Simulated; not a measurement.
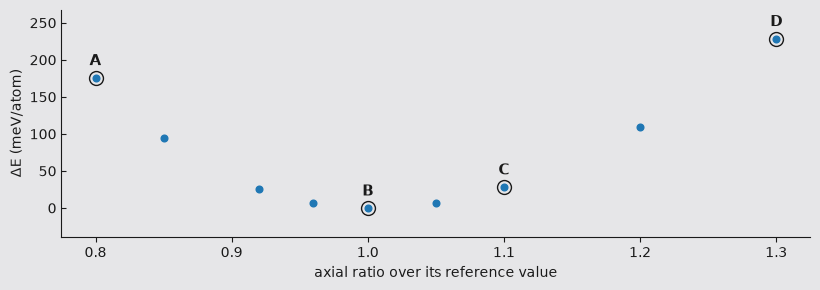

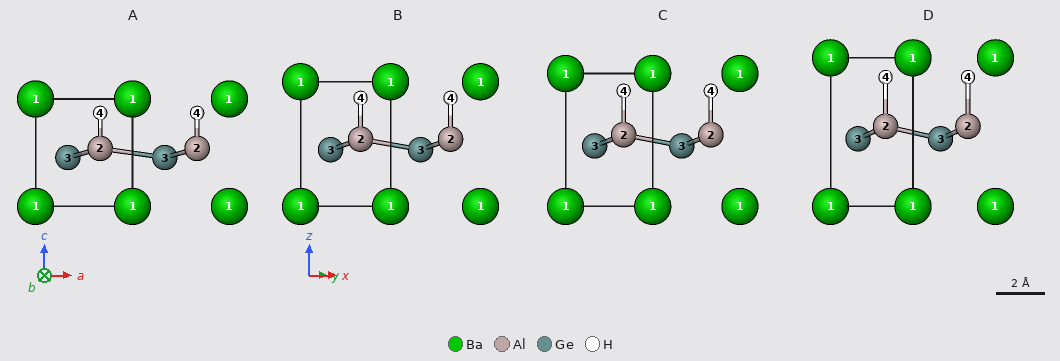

Solid BaAlGeH (P3m1): the ratio of the cell's length along z to its lengths across, counted as 1 for the reference, is changed at fixed volume (a c/a path), with the atoms kept at their fractional coordinates. x, y and z are the Cartesian axes of the input. The lettered frames are marked on the plot. The picture is a ball-and-stick view of the cell of the calculation, repeated 2 × 2 × 1 with one cell outlined, seen along the b axis.

Level of theory: DFT LDA, scalar-relativistic, plane waves, PAW. Settings: plane-wave cutoff 420 eV; k-point mesh 9 × 9 × 6; occupations gaussian; smearing width 0.05 eV; no spin polarisation. Energies (free energies at the smearing named) are counted from the cell as listed in its source, which wasn't relaxed.

> Read off the main features of the energy profile.

Of the computed points the lowest is at the relative ratio 1.00, 0.0 meV/atom. The end points stand at 176.0 meV/atom (0.80) and 228.7 meV/atom (1.30). The unrelaxed reference is under a pressure of −2.7 GPa. The distortion keeps the space group P3m1. At the relative ratio 1.30 the cell of the drawing goes a 4.345 → 3.981 Å, b 4.345 → 3.981 Å, c 5.216 → 6.213 Å. The band gap on the mesh, 0.73 eV in the reference, closes at 1.30.

The computed points:

```tsv
axial ratio over its reference value	ΔE (meV/atom)
0.80	176.0
0.85	94.0
0.92	25.5
0.96	6.6
1.00	0.0
1.05	6.9
1.10	28.5
1.20	108.6
1.30	228.7
```

Cost: 9 of the runs behind this (LDA single point; inputs of 4 atoms) took 7.6 to 8.9 s of wall time each (median 8.6 s), on one thread (processor not recorded). The program was a development build.
